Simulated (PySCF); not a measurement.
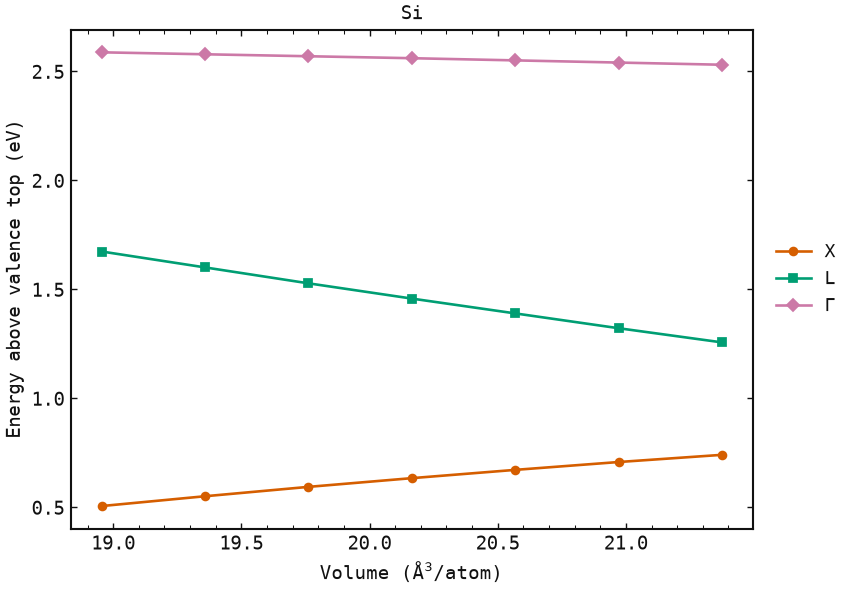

Lowest conduction level at each named k point, counted from the valence-band top at Γ.

System: diamond-type Si, space group Fd-3m (No. 227), 2 atoms in the primitive cell. The cell is scaled uniformly. Method: LDA, DZVP-MOLOPT-SR/GTH-PBE (potentials made for PBE), no spin polarisation, no spin-orbit coupling, 6×6×6 k mesh, Fermi-Dirac smearing of 0.05 eV (PySCF).

### How does each level move from 18.95 Å³/atom to 21.37 Å³/atom?

X rises by 0.23 eV, L falls by 0.41 eV and Γ falls by 0.06 eV.

### What are the deformation potentials dE/d ln V?

Straight lines against ln V have slopes of +2.0 eV at X, −3.5 eV at L and −0.5 eV at Γ.

### Which of these conduction levels is lowest, and does that change?

The lowest is the one at X, over the whole range, so among these points the gap stays indirect.

The values:
```csv
volume,X (eV),L (eV),Γ (eV)
18.95 Å³/atom,0.51,1.67,2.59
19.36 Å³/atom,0.55,1.60,2.58
19.76 Å³/atom,0.59,1.53,2.57
20.16 Å³/atom,0.63,1.46,2.56
20.57 Å³/atom,0.67,1.39,2.55
20.97 Å³/atom,0.71,1.32,2.54
21.37 Å³/atom,0.74,1.26,2.53
```

The potentials were made for another functional. The basis of atomic orbitals isn't converged, which shifts gaps and empty levels. LDA, GGA and most meta-GGA functionals understate gaps. The lowest empty level at Γ is threefold here, not the s-like one.

Time and hardware: 7 timed runs behind this (inputs of 2 atoms) needed 73 s to 2 min of wall time each (median 90 s), on 4 threads of AMD EPYC (Zen 3). The hosts were shared with other jobs, which can slow a run.
